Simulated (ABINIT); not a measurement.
# Geometry relaxation, with input and output: Mn (part 1 of 4)

The run: geometry relaxation of Mn (P6₃/mmc, 2 atoms in the cell). Method and program: Kohn-Sham DFT of a periodic cell, PBEsol, JTH PAW PBE v2.0, spin-polarised (ABINIT 10.8.3).

The structure derives from a Materials Project entry.

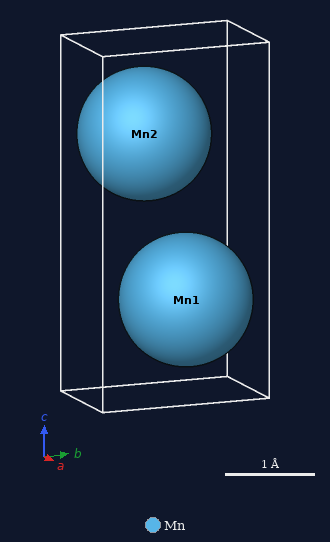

*The input geometry (spheres-only view of the cell of the calculation, seen at an oblique angle; atoms are numbered from 1 in the order of the input). An atom can appear more than once, as a periodic image.*

### Input file
```
pp_dirpath "./"
pseudos "Mn.GGA_PBE-JTH.xml"

acell 4.6934102968 4.693410297 7.6084058743
rprim
     1.0000000000     0.0000000000     0.0000000000
    -0.5000000000     0.8660254038     0.0000000000
     0.0000000000     0.0000000000     1.0000000000
ntypat 1
znucl 25
natom 2
typat 1 1
xred
     0.3333333333     0.6666666667     0.2500000000
     0.6666666667     0.3333333333     0.7500000000
chkprim 0
chksymtnons 0
tolsym 1.0e-6

ecut 26.0
pawecutdg 48.0
pawxcdev 0

kptopt 1
ngkpt 10 10 6
nshiftk 1
shiftk 0.0 0.0 0.0

ixc -116133

nband 21
occopt 3
tsmear 0.05 eV

nsppol 2
spinat
     0.0000000000     0.0000000000     4.0000000000
     0.0000000000     0.0000000000     4.0000000000

nstep 100
tolvrs 1.0e-9

iomode 3
prtwf 0
prtden 0
prteig 0
prtebands 0
enunit 1

ionmov 2
ntime 60
tolmxf 5.0e-5
optcell 2
dilatmx 1.08
ecutsm 0.5
```

Machine: 4 threads of Arm Neoverse V2, 24 GiB of memory available, shared host.

Run as:
```bash
mpirun --bind-to none -np 4 abinit run.abi > log 2>&1
```

### Log
```
.Version 10.8.3 of ABINIT
 Symmetries : space group P6_3/m m c (#194); Bravais hP (primitive hexag.)
================================================================================
 Values of the parameters that define the memory need of the present run
     intxc =       0    ionmov =       2      iscf =      17    lmnmax =      18
     lnmax =       6     mgfft =      40  mpssoang =       3    mqgrid =    3001
     natom =       2  nloc_mem =       2    nspden =       2   nspinor =       1
    nsppol =       2      nsym =      24    n1xccc =       1    ntypat =       1
    occopt =       3   xclevel =       2
       mpw =        1170          nfft =       23040          nkpt =          56
Pmy_natom=         1
 PAW method is used; the additional fine FFT grid is defined by:
   mgfftf=        54    nfftf =     55296
================================================================================
================================================================================

--------------------------------------------------------------------------------
------------- Echo of variables that govern the present computation ------------
--------------------------------------------------------------------------------
 -outvars: echo values of preprocessed input variables --------
            acell      4.6934102968E+00  4.6934102970E+00  7.6084058743E+00 Bohr
              amu      5.49380500E+01
          chkprim           0
      chksymtnons           0
          dilatmx      1.08000000E+00
             ecut      2.60000000E+01 Hartree
           ecutsm      5.00000000E-01 Hartree
           enunit           1
           ionmov           2
                       outvar_i_n : Printing only first  50 k-points.
              ixc     -116133
                       outvar_i_n : Printing only first  50 k-points.
         kptrlatt       10    0    0      0   10    0      0    0    6
          kptrlen      4.56504352E+01
            natom           2
            nband          21
            ngfft          24      24      40
          ngfftdg          32      32      54
             nkpt          56
           nspden           2
           nsppol           2
            nstep         100
             nsym          24
            ntime          60
           ntypat           1
                       prtocc : prtvol=0, do not print more k-points.
                       1.000000  1.000000  1.000000  1.000000  1.000000  1.000000
                       1.000000  1.000000  1.000000  1.000000  1.000000  1.000000
                       1.000000  1.000000  1.000000  0.000000  0.000000  0.000000
                       0.000000  0.000000  0.000000
                       1.000000  1.000000  1.000000  1.000000  1.000000  1.000000
                       1.000000  1.000000  1.000000  1.000000  1.000000  1.000000
                       1.000000  1.000000  1.000000  0.000000  0.000000  0.000000
                       0.000000  0.000000  0.000000
                       1.000000  1.000000  1.000000  1.000000  1.000000  1.000000
                       1.000000  1.000000  1.000000  1.000000  1.000000  1.000000
                       1.000000  1.000000  1.000000  0.000000  0.000000  0.000000
                       0.000000  0.000000  0.000000
                       1.000000  1.000000  1.000000  1.000000  1.000000  1.000000
                       1.000000  1.000000  1.000000  1.000000  1.000000  1.000000
                       1.000000  1.000000  1.000000  0.000000  0.000000  0.000000
                       0.000000  0.000000  0.000000
                       1.000000  1.000000  1.000000  1.000000  1.000000  1.000000
                       1.000000  1.000000  1.000000  1.000000  1.000000  1.000000
                       1.000000  1.000000  1.000000  0.000000  0.000000  0.000000
                       0.000000  0.000000  0.000000
                       1.000000  1.000000  1.000000  1.000000  1.000000  1.000000
                       1.000000  1.000000  1.000000  1.000000  1.000000  1.000000
                       1.000000  1.000000  1.000000  0.000000  0.000000  0.000000
                       0.000000  0.000000  0.000000
                       1.000000  1.000000  1.000000  1.000000  1.000000  1.000000
                       1.000000  1.000000  1.000000  1.000000  1.000000  1.000000
                       1.000000  1.000000  1.000000  0.000000  0.000000  0.000000
                       0.000000  0.000000  0.000000
                       1.000000  1.000000  1.000000  1.000000  1.000000  1.000000
                       1.000000  1.000000  1.000000  1.000000  1.000000  1.000000
                       1.000000  1.000000  1.000000  0.000000  0.000000  0.000000
                       0.000000  0.000000  0.000000
                       1.000000  1.000000  1.000000  1.000000  1.000000  1.000000
                       1.000000  1.000000  1.000000  1.000000  1.000000  1.000000
                       1.000000  1.000000  1.000000  0.000000  0.000000  0.000000
                       0.000000  0.000000  0.000000
                       1.000000  1.000000  1.000000  1.000000  1.000000  1.000000
                       1.000000  1.000000  1.000000  1.000000  1.000000  1.000000
                       1.000000  1.000000  1.000000  0.000000  0.000000  0.000000
                       0.000000  0.000000  0.000000
                       1.000000  1.000000  1.000000  1.000000  1.000000  1.000000
                       1.000000  1.000000  1.000000  1.000000  1.000000  1.000000
                       1.000000  1.000000  1.000000  0.000000  0.000000  0.000000
                       0.000000  0.000000  0.000000
                       1.000000  1.000000  1.000000  1.000000  1.000000  1.000000
                       1.000000  1.000000  1.000000  1.000000  1.000000  1.000000
                       1.000000  1.000000  1.000000  0.000000  0.000000  0.000000
                       0.000000  0.000000  0.000000
                       1.000000  1.000000  1.000000  1.000000  1.000000  1.000000
                       1.000000  1.000000  1.000000  1.000000  1.000000  1.000000
                       1.000000  1.000000  1.000000  0.000000  0.000000  0.000000
                       0.000000  0.000000  0.000000
                       1.000000  1.000000  1.000000  1.000000  1.000000  1.000000
                       1.000000  1.000000  1.000000  1.000000  1.000000  1.000000
                       1.000000  1.000000  1.000000  0.000000  0.000000  0.000000
                       0.000000  0.000000  0.000000
                       1.000000  1.000000  1.000000  1.000000  1.000000  1.000000
                       1.000000  1.000000  1.000000  1.000000  1.000000  1.000000
                       1.000000  1.000000  1.000000  0.000000  0.000000  0.000000
                       0.000000  0.000000  0.000000
                       1.000000  1.000000  1.000000  1.000000  1.000000  1.000000
                       1.000000  1.000000  1.000000  1.000000  1.000000  1.000000
                       1.000000  1.000000  1.000000  0.000000  0.000000  0.000000
                       0.000000  0.000000  0.000000
                       1.000000  1.000000  1.000000  1.000000  1.000000  1.000000
                       1.000000  1.000000  1.000000  1.000000  1.000000  1.000000
                       1.000000  1.000000  1.000000  0.000000  0.000000  0.000000
                       0.000000  0.000000  0.000000
                       1.000000  1.000000  1.000000  1.000000  1.000000  1.000000
                       1.000000  1.000000  1.000000  1.000000  1.000000  1.000000
                       1.000000  1.000000  1.000000  0.000000  0.000000  0.000000
                       0.000000  0.000000  0.000000
                       1.000000  1.000000  1.000000  1.000000  1.000000  1.000000
                       1.000000  1.000000  1.000000  1.000000  1.000000  1.000000
                       1.000000  1.000000  1.000000  0.000000  0.000000  0.000000
                       0.000000  0.000000  0.000000
                       1.000000  1.000000  1.000000  1.000000  1.000000  1.000000
                       1.000000  1.000000  1.000000  1.000000  1.000000  1.000000
                       1.000000  1.000000  1.000000  0.000000  0.000000  0.000000
                       0.000000  0.000000  0.000000
                       1.000000  1.000000  1.000000  1.000000  1.000000  1.000000
                       1.000000  1.000000  1.000000  1.000000  1.000000  1.000000
                       1.000000  1.000000  1.000000  0.000000  0.000000  0.000000
                       0.000000  0.000000  0.000000
                       1.000000  1.000000  1.000000  1.000000  1.000000  1.000000
                       1.000000  1.000000  1.000000  1.000000  1.000000  1.000000
                       1.000000  1.000000  1.000000  0.000000  0.000000  0.000000
                       0.000000  0.000000  0.000000
                       1.000000  1.000000  1.000000  1.000000  1.000000  1.000000
                       1.000000  1.000000  1.000000  1.000000  1.000000  1.000000
                       1.000000  1.000000  1.000000  0.000000  0.000000  0.000000
                       0.000000  0.000000  0.000000
                       1.000000  1.000000  1.000000  1.000000  1.000000  1.000000
                       1.000000  1.000000  1.000000  1.000000  1.000000  1.000000
                       1.000000  1.000000  1.000000  0.000000  0.000000  0.000000
                       0.000000  0.000000  0.000000
                       1.000000  1.000000  1.000000  1.000000  1.000000  1.000000
                       1.000000  1.000000  1.000000  1.000000  1.000000  1.000000
                       1.000000  1.000000  1.000000  0.000000  0.000000  0.000000
                       0.000000  0.000000  0.000000
                       1.000000  1.000000  1.000000  1.000000  1.000000  1.000000
                       1.000000  1.000000  1.000000  1.000000  1.000000  1.000000
                       1.000000  1.000000  1.000000  0.000000  0.000000  0.000000
                       0.000000  0.000000  0.000000
                       1.000000  1.000000  1.000000  1.000000  1.000000  1.000000
                       1.000000  1.000000  1.000000  1.000000  1.000000  1.000000
                       1.000000  1.000000  1.000000  0.000000  0.000000  0.000000
                       0.000000  0.000000  0.000000
                       1.000000  1.000000  1.000000  1.000000  1.000000  1.000000
                       1.000000  1.000000  1.000000  1.000000  1.000000  1.000000
                       1.000000  1.000000  1.000000  0.000000  0.000000  0.000000
                       0.000000  0.000000  0.000000
                       1.000000  1.000000  1.000000  1.000000  1.000000  1.000000
                       1.000000  1.000000  1.000000  1.000000  1.000000  1.000000
                       1.000000  1.000000  1.000000  0.000000  0.000000  0.000000
                       0.000000  0.000000  0.000000
                       1.000000  1.000000  1.000000  1.000000  1.000000  1.000000
                       1.000000  1.000000  1.000000  1.000000  1.000000  1.000000
                       1.000000  1.000000  1.000000  0.000000  0.000000  0.000000
                       0.000000  0.000000  0.000000
                       1.000000  1.000000  1.000000  1.000000  1.000000  1.000000
                       1.000000  1.000000  1.000000  1.000000  1.000000  1.000000
                       1.000000  1.000000  1.000000  0.000000  0.000000  0.000000
                       0.000000  0.000000  0.000000
                       1.000000  1.000000  1.000000  1.000000  1.000000  1.000000
                       1.000000  1.000000  1.000000  1.000000  1.000000  1.000000
                       1.000000  1.000000  1.000000  0.000000  0.000000  0.000000
                       0.000000  0.000000  0.000000
                       1.000000  1.000000  1.000000  1.000000  1.000000  1.000000
                       1.000000  1.000000  1.000000  1.000000  1.000000  1.000000
                       1.000000  1.000000  1.000000  0.000000  0.000000  0.000000
                       0.000000  0.000000  0.000000
                       1.000000  1.000000  1.000000  1.000000  1.000000  1.000000
                       1.000000  1.000000  1.000000  1.000000  1.000000  1.000000
                       1.000000  1.000000  1.000000  0.000000  0.000000  0.000000
                       0.000000  0.000000  0.000000
                       1.000000  1.000000  1.000000  1.000000  1.000000  1.000000
                       1.000000  1.000000  1.000000  1.000000  1.000000  1.000000
                       1.000000  1.000000  1.000000  0.000000  0.000000  0.000000
                       0.000000  0.000000  0.000000
                       1.000000  1.000000  1.000000  1.000000  1.000000  1.000000
                       1.000000  1.000000  1.000000  1.000000  1.000000  1.000000
                       1.000000  1.000000  1.000000  0.000000  0.000000  0.000000
                       0.000000  0.000000  0.000000
                       1.000000  1.000000  1.000000  1.000000  1.000000  1.000000
                       1.000000  1.000000  1.000000  1.000000  1.000000  1.000000
                       1.000000  1.000000  1.000000  0.000000  0.000000  0.000000
                       0.000000  0.000000  0.000000
                       1.000000  1.000000  1.000000  1.000000  1.000000  1.000000
                       1.000000  1.000000  1.000000  1.000000  1.000000  1.000000
                       1.000000  1.000000  1.000000  0.000000  0.000000  0.000000
                       0.000000  0.000000  0.000000
                       1.000000  1.000000  1.000000  1.000000  1.000000  1.000000
                       1.000000  1.000000  1.000000  1.000000  1.000000  1.000000
                       1.000000  1.000000  1.000000  0.000000  0.000000  0.000000
                       0.000000  0.000000  0.000000
                       1.000000  1.000000  1.000000  1.000000  1.000000  1.000000
                       1.000000  1.000000  1.000000  1.000000  1.000000  1.000000
                       1.000000  1.000000  1.000000  0.000000  0.000000  0.000000
                       0.000000  0.000000  0.000000
                       1.000000  1.000000  1.000000  1.000000  1.000000  1.000000
                       1.000000  1.000000  1.000000  1.000000  1.000000  1.000000
                       1.000000  1.000000  1.000000  0.000000  0.000000  0.000000
                       0.000000  0.000000  0.000000
                       1.000000  1.000000  1.000000  1.000000  1.000000  1.000000
                       1.000000  1.000000  1.000000  1.000000  1.000000  1.000000
                       1.000000  1.000000  1.000000  0.000000  0.000000  0.000000
                       0.000000  0.000000  0.000000
                       1.000000  1.000000  1.000000  1.000000  1.000000  1.000000
                       1.000000  1.000000  1.000000  1.000000  1.000000  1.000000
                       1.000000  1.000000  1.000000  0.000000  0.000000  0.000000
                       0.000000  0.000000  0.000000
                       1.000000  1.000000  1.000000  1.000000  1.000000  1.000000
                       1.000000  1.000000  1.000000  1.000000  1.000000  1.000000
                       1.000000  1.000000  1.000000  0.000000  0.000000  0.000000
```

The PBEsol cell relaxation behind this (2 atoms in its input) took 1.7 min of wall time on 4 MPI ranks of Arm Neoverse V2. The machine was shared with other jobs, which can slow a run.
